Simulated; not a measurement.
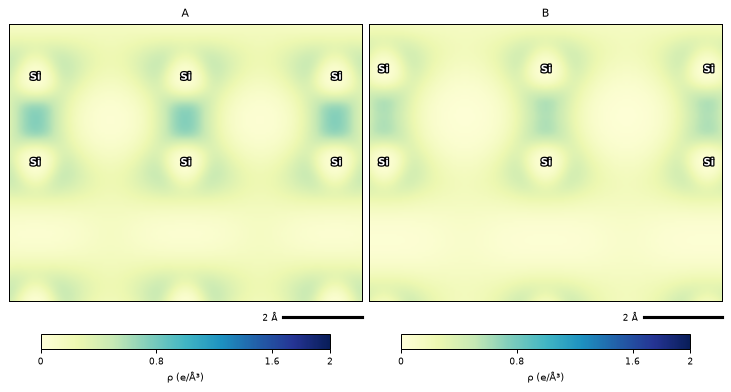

Si. The valence electron density of two cells that differ in size and shape, on the (100) plane of each (indices in the axes of the calculation cell), at one length scale and on one colour scale; one has 18.5 and the other 23.5 Å³ an atom.

Space group P6₃/mmc; a cell that goes back to a database of computed crystals (as listed there, or changed since), not necessarily the ambient phase.

All numbers below come from DFT r2SCAN, scalar-relativistic, plane waves, PAW.

The density is the valence pseudo-density of a PAW calculation; it isn't the true density close to the nuclei.

The larger cell:

```
Si
1.0
     4.13846    0.00000    0.00000
    -2.06923    3.58401    0.00000
     0.00000    0.00000    6.34182
Si
4
Direct
  0.33333 0.66667 0.06309
  0.66667 0.33333 0.56309
  0.33333 0.66667 0.43691
  0.66667 0.33333 0.93691
```

The smaller cell: a = 3.832 Å, b = 3.832 Å, c = 5.834 Å, α = 90.00°, β = 90.00°, γ = 120.00°.

**Which is the denser cell? Describe the effect of the change.**

Panel A is the smaller cell, by 21 % in volume. From the larger cell to the smaller, the shortest Si–Si contact goes from 2.37 to 2.18 Å, and the density at its midpoint from 0.58 to 0.73 e/Å³; the pressure goes from −10 to 11 GPa.

Of two timed runs behind this (r2SCAN single point; inputs of 4 atoms), the shorter took 2.5 s of wall time and the longer 2.9 s, on 2 threads of Intel Xeon 6975P-C (Granite Rapids). Launch command: `dft run input.yaml --threads 2 --pin off --max-ram 5120MiB --backend cpu --events-out ev --progress --plain --runs-dir out`. The hosts were shared, so the times are rough. The program was a development build.
